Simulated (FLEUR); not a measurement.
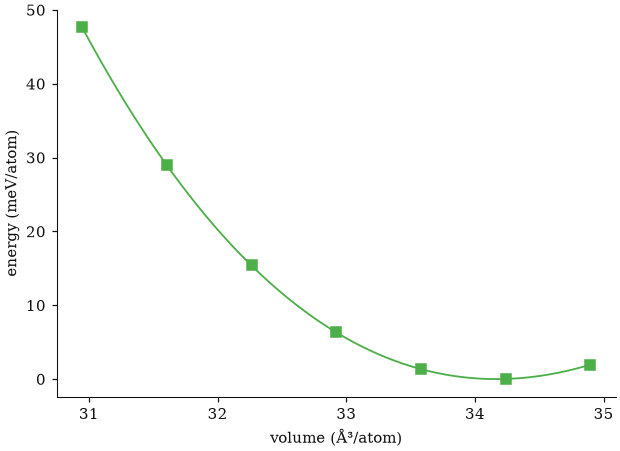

The figure shows the energy against volume for CdTe, space group F-43m (No. 216).

Starting cell:
```xyz
2
Lattice="0.0000 3.2050 3.2050 3.2050 0.0000 3.2050 3.2050 3.2050 0.0000" Properties=species:S:1:pos:R:3 pbc="T T T"
Te    4.8075    4.8075    4.8075
Cd    0.0000    0.0000    0.0000
```

How it was computed, with FLEUR MaX-R8.1 (later development tree): all-electron LAPW DFT, no spin polarisation; energies at scaled volumes of the given cell, shape and fractions fixed, counted from the fit's minimum, third-order Birch-Murnaghan fit. Level: PBEsol.

k mesh 7×7×7; occupations Fermi–Dirac; smearing width 0.05 eV; potentials all electron; program settings basis FLAPW, kmax 4.39 1/bohr.

This calculation gives: equilibrium volume 34.17 Å³/atom and bulk modulus 41.7 GPa.

Now the level changes from PBEsol to LDA. How do these quantities change?

The equilibrium volume falls from 34.17 to 32.89 Å³/atom (−3.7 %) and the bulk modulus rises from 41.7 to 46.5 GPa (+12 %).

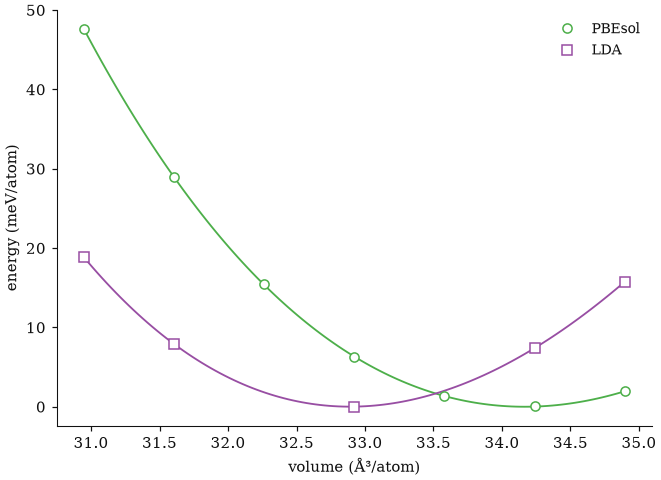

The two results together.

V0 and the bulk modulus come from third-order Birch–Murnaghan fits.
